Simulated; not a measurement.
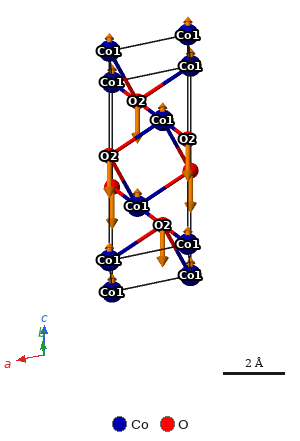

The lowest optical mode of crystalline CoO, space group R-3m (No. 166), at the zone centre. The orange arrows give the relative displacements of the atoms. A ball-and-stick model of the conventional cell (3 times the calculation's cell), seen from a free direction. Lengths and directions refer to the drawn axes.

Theory: DFT PBE+U, scalar-relativistic, plane waves, PAW.

The input:
```yaml
crystal:
  lattice:
    - [1.5369143799, 0.8873379309, 2.4734269504]
    - [-1.5369143799, 0.8873379309, 2.4734269504]
    - [0.0, -1.7746758619, 2.4734269504]
  atoms:
    - { symbol: Co, position: [0.0, 0.0, 0.0], spin: 2.88 }
    - { symbol: O, position: [0.5, 0.5, 0.5], spin: 0.24 }
basis:
  ecutwfc: 420
kpoints:
  mp_grid: { grid: [12, 12, 12] }
hamiltonian:
  xc: pbe
  hubbard: { sites: [{ species: Co, l: d, u_eff: 3.32 }] }
scf:
  occupations: { method: gaussian, width: 0.02 }
output:
  eigenvalues: true
  populations: true
magnetization:
  spin_polarized: true
phonons:
  method: dfpt
  dielectric: true
  rigid_motions: translations
  eigenvectors: true
```

Command:
```bash
dft run input.yaml --threads 1 --pin off --max-ram 3072MiB --backend cpu --events-out ev --progress --plain --runs-dir out
```

Frequencies are those without the non-analytic (LO–TO) term.

> Is this crystal at a minimum with respect to the drawn distortion?

Yes: this softest mode has a real frequency, and so have all others here. That speaks for this wave vector alone: the rest of the zone isn't judged here. This is the A₂u mode at 217 cm⁻¹, the lowest optical level, infrared-active by symmetry. The O sublattice moves against the Co sublattice, along c; the kinetic energy is shared as O 79 %, Co 21 %. Its infrared intensity is 12 (D/Å)²/amu.

Run time: a run of the PBE+U phonon calculation behind this took 7.6 min of wall time on one thread of Intel Xeon Platinum 8488C (Sapphire Rapids), with a peak memory of 1.7 GiB. The host was shared, and the program was a development build.
